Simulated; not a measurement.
# Li2Se (Fm-3m): notebook

Aim: see how the results for Li2Se move with the level of theory and the settings. Levels: LDA, PBEsol, r2SCAN. Tasks: band structure.

Everything below comes from runs of the program. Logs are shortened: lines on timing, memory, paths and dates and some standing lists are left out, and cuts for length are marked.

## (1) Starting point

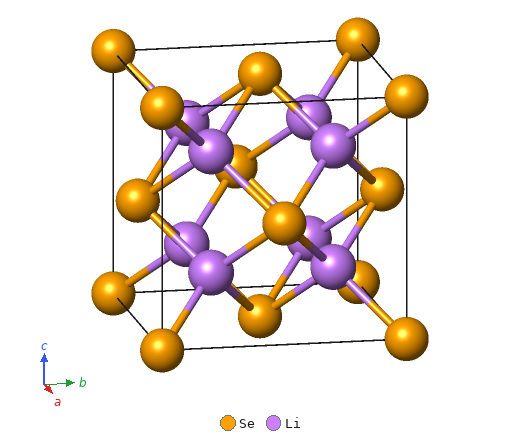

The structure, seen slightly off an axis (selenium orange, lithium purple).

## (2) Band structure, LDA

input.yaml

```yaml
crystal:
  lattice:
    - [0.0, 3.0025, 3.0025]
    - [3.0025, 0.0, 3.0025]
    - [3.0025, 3.0025, 0.0]
  atoms:
    - { symbol: Se, position: [0.0, 0.0, 0.0] }
    - { symbol: Li, position: [0.75, 0.75, 0.75] }
    - { symbol: Li, position: [0.25, 0.25, 0.25] }
hamiltonian:
  xc: lda
  pseudopotentials: { kind: paw }
kpoints:
  mp_grid: { grid: [8, 8, 8] }
  band_path:
    path:
      - [[0.0, 0.0, 0.0], [0.5, 0.0, 0.5], [0.5, 0.25, 0.75], [0.375, 0.375, 0.75], [0.0, 0.0, 0.0], [0.5, 0.5, 0.5], [0.625, 0.25, 0.625], [0.5, 0.25, 0.75], [0.5, 0.5, 0.5], [0.375, 0.375, 0.75]]
      - [[0.625, 0.25, 0.625], [0.5, 0.0, 0.5]]
    npoints: 14
scf:
  occupations: { method: fermi_dirac, width: 0.05 }
  n_extra_bands: 7
output:
  forces: true
  stress: true
  eigenvalues: true
  fatbands: true
```

Potentials or basis: built-in PAW.

Started as:

```sh
$ dft run input.yaml --threads 2 --pin off --max-ram 5632MiB --backend cpu --events-out ev --progress --plain --runs-dir out
```

The program printed:

```text
Warning: RAYON_NUM_THREADS=2 ignored (pool sized by the plan → 2); use --threads N
scf.n_extra_bands = 7 over 11 filled bands (N_el = 22.0): the run solves 18 bands
Engine: dft, aarch64-unknown-linux-gnu
Pseudopotentials: kind: paw
Pseudopotential: Se, paw, valence charge 16, recommended cutoff 420 eV (normal), Se.paw
Pseudopotential: Li, paw, valence charge 3, recommended cutoff 420 eV (normal), Li.paw
Functional definition: SPW92
  exchange = slater_x
  correlation = pw_c
Crystal: 3 atoms, lattice volume = 54.135 Å³
Basis set: ecut = 420 eV, 1067 PW (Γ)
Bands: 18, of which v1, the nominal top of the filled ones, is band 11 counted from 1 (10 counted from 0)
Symmetry: 48 space group operations
Space group: Fm-3m (ITA 225), of the structure as read, at distance tolerance 3.8e-5 Å
k-points: 29 of 512
Non-local potential: Se, projectors of the file, l = 0: 2, l = 1: 2, l = 2: 3, l = 3: 1
Non-local potential: Li, projectors of the file, l = 0: 3, l = 1: 2, l = 2: 1
PAW form: soft (Blöchl's): semilocal exchange-correlation on the pseudo side does not see the compensation charge
PAW frozen core: Se, regenerated for the run's functional, and the local potential with it (the file was generated under x = pbe(κ = 0.804, μ = 0.2195149727645171), c = pbe(β = 0.06672455060314922))
PAW one-centre angular grid: Se, 590 points (default); XC on 64 Gauss nodes
PAW one-centre angular grid: Li, 110 points (default); XC on 64 Gauss nodes
Initial density: superposition of atomic densities (neutral atoms: chi_scale 0, normalization atom), corrected by the library's trained network
Initial wavefunctions: pseudopotential atomic-orbital guess
Functional: x = slater, c = lda
SCF iter   1: F=—  HF=-5790.440021 eV  |F-HF|=—  |Δ(HF+E_count)|=         —  Δρ=5.32e-3  dr2=5.35e-3  ethr=1.77e-3  ⟨swp⟩=5.7  Hψ=2345  notcnv=0  defer=16
preconditioner: auto → none  [insulator: Δε(μ)=2.824 eV  Ē_g=12.178 eV  σ=0.050 eV  W_gap=1.00  n_scr=14 (ndim 8)  ℏωp=14.3 eV  f_vac=0.048  D(μ)=0.00/eV (n_scr^D=0)  ε∞_Penn≈2.4]
SCF iter   2: F=—  HF=-5790.431158 eV  |F-HF|=—  |Δ(HF+E_count)|=   8.86e-3  Δρ=2.22e-3  dr2=1.06e-3  ethr=2.43e-5  ⟨swp⟩=2.0  Hψ=1043  notcnv=0  defer=45
SCF iter   3: F=—  HF=-5790.429720 eV  |F-HF|=—  |Δ(HF+E_count)|=   1.44e-3  Δρ=5.02e-4  dr2=1.57e-4  ethr=4.82e-6  ⟨swp⟩=2.0  Hψ=837  notcnv=0  defer=45
SCF iter   4: F=—  HF=-5790.429633 eV  |F-HF|=—  |Δ(HF+E_count)|=   8.67e-5  Δρ=1.21e-4  dr2=5.50e-6  ethr=7.14e-7  ⟨swp⟩=2.0  Hψ=779  notcnv=0  defer=45
SCF iter   5: F=—  HF=-5790.429632 eV  |F-HF|=—  |Δ(HF+E_count)|=   1.05e-6  Δρ=1.23e-5  dr2=8.13e-8  ethr=2.50e-8  ⟨swp⟩=2.0  Hψ=611  notcnv=0  defer=45
SCF iter   6: F=-5790.429632 eV  HF=-5790.429632 eV  |F-HF|=1.63e-8  |Δ(HF+E_count)|=   1.45e-7  Δρ=2.44e-6  dr2=3.64e-9  ethr=3.70e-10  ⟨swp⟩=7.3  Hψ=2182  notcnv=0
SCF 1 converged in 6 iterations: F = -5790.429632 eV  dr2 = 3.64e-9
NSCF: frozen V_eff on 142 k-points
SCF converged after 6 iterations
Free energy (F): -5790.429632 eV
Harris-Foulkes:  -5790.429632 eV  (|F-HF|=1.63e-8)
Internal energy: -5790.429632 eV  (E = F + TS)
E sigma→0 (E₀):  -5790.429632 eV
Fermi energy:    4.599940 eV
--- Per-component energies (eV) ---
  E_band       = -593.635579
  E_kinetic    = 164.554104
  E_local      = -3028.723861  (includes V_loc(G=0)·N_el)
  E_nonlocal   = -655.975932
  E_hartree    = 1431.409236
  E_xc         = -125.995126
  E_vxc        = -127.721179  (∫ρ·V_xc dr)
  E_paw        = -1863.578898  (= ΣΔE_a)
  E_vpaw       = 191.412109  (= ΣTr[D̂ρ^β])
  E_aug_tail   = -0.000446  (compensation charges beyond the density's cutoff)
  E_ewald      = -1714.336072
  E_core_change = 2.217362  (= ΣΔE_core)
  E_smearing   = -0.000000  (= −TS)
  E_closure    = -0.000000  (closes the sum)
  Σ components = -5790.429632   (vs F -5790.429632, Δ=0.00e0)
--- Forces (eV/Å), atoms counted from 1 ---
  atom   1  Se     0.00000000     0.00000000     0.00000000
  atom   2  Li    -0.00000000     0.00000000     0.00000000
  atom   3  Li     0.00000000     0.00000000     0.00000000
  max |Σ_I F_I| component: 1.85e-17 eV/Å
--- Stress (GPa, compression-positive) ---
       -2.599023       0.000000      -0.000000
       -0.000000      -2.599023      -0.000000
       -0.000000       0.000000      -2.599023
  P = ⅓ Tr σ = -2.5990 GPa (-25.990 kbar)
--- Band table (eV; the first three rows and the last of 29) ---
  k-point 0: bands = ["-42.6239", "-42.6239", "-42.6239", "-42.6196", "-42.6196", "-40.5242", "-40.4971", "-8.2794", "3.1731", "3.1731", "3.1731", "6.3625", "8.6558", "8.6558", "8.6558", "13.7652", "13.7652", "13.8818"]
  k-point 1: bands = ["-42.6240", "-42.6239", "-42.6239", "-42.6196", "-42.6196", "-40.5231", "-40.4980", "-8.2323", "2.5046", "3.0788", "3.0788", "6.8616", "8.8853", "8.8853", "9.0271", "12.4593", "12.4593", "13.9963"]
  k-point 2: bands = ["-42.6241", "-42.6239", "-42.6239", "-42.6196", "-42.6196", "-40.5199", "-40.5006", "-8.1126", "1.3892", "2.8770", "2.8770", "7.5239", "9.2007", "9.2007", "9.9196", "12.0986", "12.0986", "14.3915"]
  k-point 28: bands = ["-42.6241", "-42.6241", "-42.6238", "-42.6196", "-42.6196", "-40.5096", "-40.5096", "-7.8132", "1.2596", "1.2596", "1.3805", "8.2057", "9.3595", "11.1267", "11.1267", "14.0313", "14.0313", "15.0848"]
```

Run time: 2.6 s. Hardware: 2 threads of Arm Neoverse V1, shared host; peak memory 0.32 GiB.

Results:

- Free energy: -5790.4296 eV
- Pressure: -2.6 GPa
- Band gap on the k mesh: 2.81 eV, indirect (least direct gap 3.19 eV)
- Band gap along the path: 2.81 eV, indirect (least direct gap 3.19 eV)

Levels at the corners of the path, in eV from the valence-band top:
```tsv
point	band 8	band 9	band 10	band 11	band 12	band 13	band 14	band 15
Γ	-11.45	0.00	0.00	0.00	3.19	5.48	5.48	5.48
X	-10.99	-2.28	-1.46	-1.46	2.81	6.11	10.10	10.10
W	-10.99	-1.91	-1.91	-1.79	5.03	6.19	7.95	7.95
K	-11.00	-2.12	-2.07	-1.19	3.96	7.17	8.23	8.79
Γ	-11.45	0.00	0.00	0.00	3.19	5.48	5.48	5.48
L	-11.10	-2.93	-0.54	-0.54	4.96	5.83	5.83	7.76
U	-11.00	-2.12	-2.07	-1.19	3.96	7.17	8.23	8.79
W	-10.99	-1.91	-1.91	-1.79	5.03	6.19	7.95	7.95
L	-11.10	-2.93	-0.54	-0.54	4.96	5.83	5.83	7.76
K	-11.00	-2.12	-2.07	-1.19	3.96	7.17	8.23	8.79
U	-11.00	-2.12	-2.07	-1.19	3.96	7.17	8.23	8.79
X	-10.99	-2.28	-1.46	-1.46	2.81	6.11	10.10	10.10
```

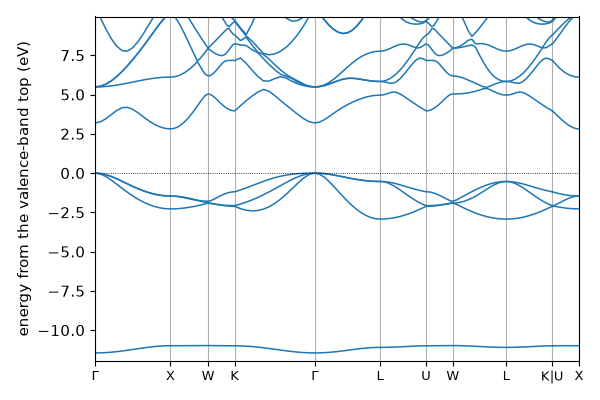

Bands along the path. Deeper bands lie below the picture.

Expect the measured gap to be larger: semilocal functionals such as LDA lack the derivative discontinuity.

## (3) Band structure, PBEsol

Edit input.yaml of step 2 so:

```diff
@@ -10,3 +10,3 @@
 hamiltonian:
-  xc: lda
+  xc: pbesol
   pseudopotentials: { kind: paw }
@@ -26,2 +26,6 @@
   eigenvalues: true
-  fatbands: true
+  fatbands: false
+  write_density: true
+  write_potential: true
+  elf: true
+  volumetric_format: npy
```

Potentials or basis: built-in PAW.

Started as:

```sh
$ dft run input.yaml --threads 2 --pin off --max-ram 5632MiB --backend cpu --events-out ev --progress --plain --runs-dir out
```

It took 2.1 s on 2 threads of Arm Neoverse V1, shared host; peak memory 0.34 GiB.

Results (log left out):

* Free energy: -5833.9702 eV
* Pressure: -1.0 GPa
* Band gap on the k mesh: 2.84 eV, indirect (least direct gap 3.24 eV)
* Band gap along the path: 2.84 eV, indirect (least direct gap 3.24 eV)

Levels at the corners of the path, in eV from the valence-band top:
```
point  band 8  band 9  band 10  band 11  band 12  band 13  band 14  band 15
    Γ  -11.41    0.00     0.00     0.00     3.24     5.58     5.58     5.58
    X  -10.94   -2.29    -1.45    -1.45     2.84     6.13    10.22    10.22
    W  -10.93   -1.91    -1.91    -1.78     5.03     6.29     8.00     8.00
    K  -10.95   -2.11    -2.08    -1.18     3.99     7.19     8.35     8.85
    Γ  -11.41    0.00     0.00     0.00     3.24     5.58     5.58     5.58
    L  -11.05   -2.94    -0.53    -0.53     5.02     5.90     5.90     7.78
    U  -10.95   -2.11    -2.08    -1.18     3.99     7.19     8.35     8.85
    W  -10.93   -1.91    -1.91    -1.78     5.03     6.29     8.00     8.00
    L  -11.05   -2.94    -0.53    -0.53     5.02     5.90     5.90     7.78
    K  -10.95   -2.11    -2.08    -1.18     3.99     7.19     8.35     8.85
    U  -10.95   -2.11    -2.08    -1.18     3.99     7.19     8.35     8.85
    X  -10.94   -2.29    -1.45    -1.45     2.84     6.13    10.22    10.22
```

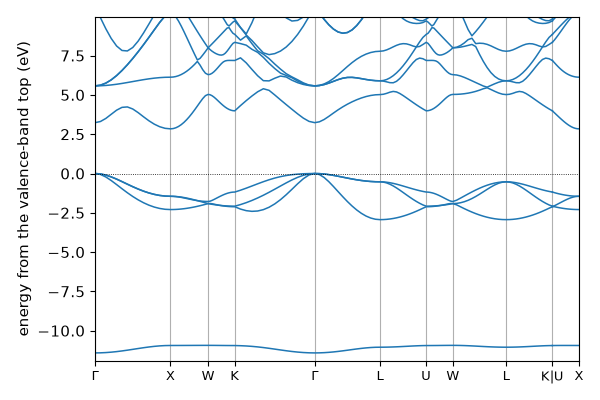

Bands along the path. Deeper bands lie below the picture.

Axes a, b and c in the maps are those of the conventional cell.

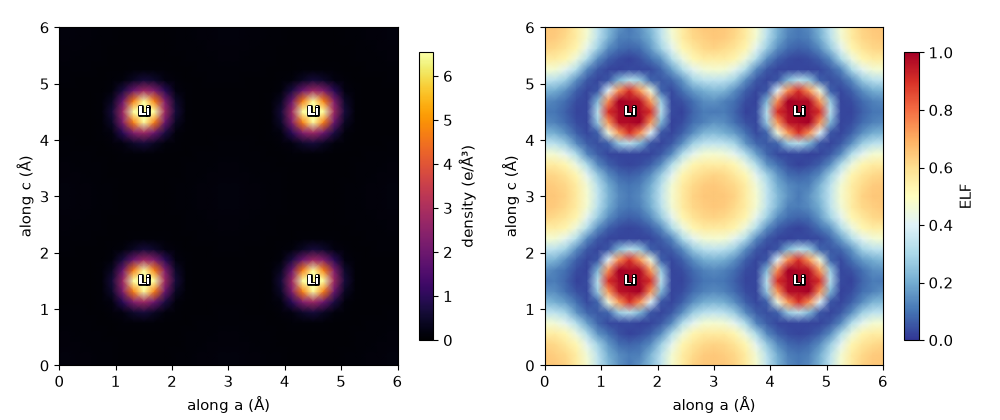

Density (left) and ELF (right) in the ac plane at y = 0.250 (fractional), which holds Li. Only atoms in the plane are labelled; the density scale stops at 6.53 e/Å³. Both are smooth PAW fields of the valence electrons: close to the nuclei they are not physical.

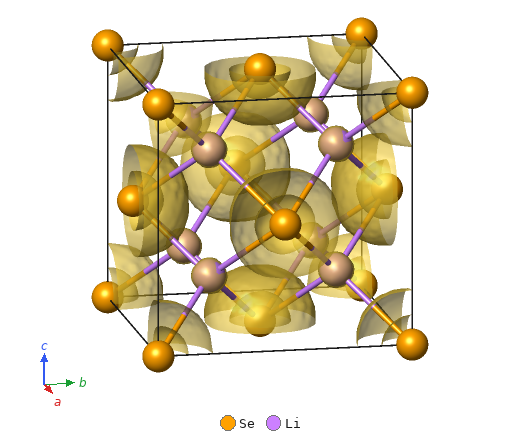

Surface of ELF = 0.75, just under the lower of the main maxima, in one cell; it is cut at the cell's faces.

Maxima of ELF: 0.81 in the shell around Se, 1.0 Å from Se.

A hybrid or GW would open this gap; PBEsol tends to underestimate it.

## (4) Band structure, r2SCAN

Edit input.yaml of step 3 so:

```diff
@@ -10,3 +10,3 @@
 hamiltonian:
-  xc: pbesol
+  xc: r2scan
   pseudopotentials: { kind: paw }
@@ -27,5 +27 @@
   fatbands: false
-  write_density: true
-  write_potential: true
-  elf: true
-  volumetric_format: npy
```

Started as:

```sh
$ dft run input.yaml --threads 2 --pin off --max-ram 5632MiB --backend cpu --events-out ev --progress --plain --runs-dir out
```

Run time: 5 s. Hardware: 2 threads of Arm Neoverse V1, shared host; peak memory 0.46 GiB.

The run converged. Its results:

* Free energy: -5892.6817 eV
* Pressure: -0.3 GPa
* Band gap on the k mesh: 3.48 eV, indirect (least direct gap 4.06 eV)
* Band gap along the path: 3.48 eV, indirect (least direct gap 4.06 eV)

Levels at the corners of the path, in eV from the valence-band top:
| point | band 9 | band 10 | band 11 | band 12 | band 13 | band 14 |
| --- | --- | --- | --- | --- | --- | --- |
| Γ | 0.00 | 0.00 | 0.00 | 4.06 | 6.34 | 6.34 |
| X | -2.30 | -1.42 | -1.42 | 3.48 | 6.83 | 11.32 |
| W | -1.91 | -1.91 | -1.72 | 5.63 | 7.18 | 8.79 |
| K | -2.08 | -2.08 | -1.16 | 4.64 | 7.93 | 9.35 |
| Γ | 0.00 | 0.00 | 0.00 | 4.06 | 6.34 | 6.34 |
| L | -2.92 | -0.52 | -0.52 | 5.84 | 6.62 | 6.62 |
| U | -2.08 | -2.08 | -1.16 | 4.64 | 7.93 | 9.35 |
| W | -1.91 | -1.91 | -1.72 | 5.63 | 7.18 | 8.79 |
| L | -2.92 | -0.52 | -0.52 | 5.84 | 6.62 | 6.62 |
| K | -2.08 | -2.08 | -1.16 | 4.64 | 7.93 | 9.35 |
| U | -2.08 | -2.08 | -1.16 | 4.64 | 7.93 | 9.35 |
| X | -2.30 | -1.42 | -1.42 | 3.48 | 6.83 | 11.32 |

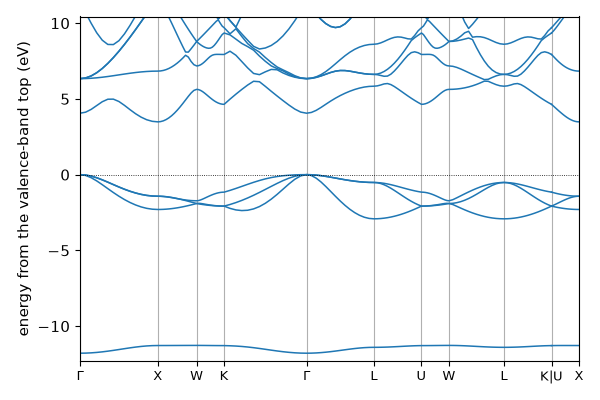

Bands along the path. Deeper bands lie below the picture.

## (5) Overview

```tsv
level	cutoff (eV)	gap on the mesh (eV)	pressure (GPa)
LDA	420	2.81	-2.6
PBEsol	420	2.84	-1.0
r2SCAN	500	3.48	-0.3
```

Alike in all rows: task band structure; potentials or basis built-in PAW; no spin polarisation; cell as given; k mesh 8 × 8 × 8; smearing fermi-dirac 0.05 eV.

On the cell as given the gap runs from 2.81 eV (LDA) to 3.48 eV (r2SCAN). The pressure there spans -2.6 GPa (LDA) to -0.3 GPa (r2SCAN); a positive pressure means that this level wants a larger cell, a negative one a smaller.

Total energies depend on the potentials used, so only differences within one code and one set of settings carry meaning.
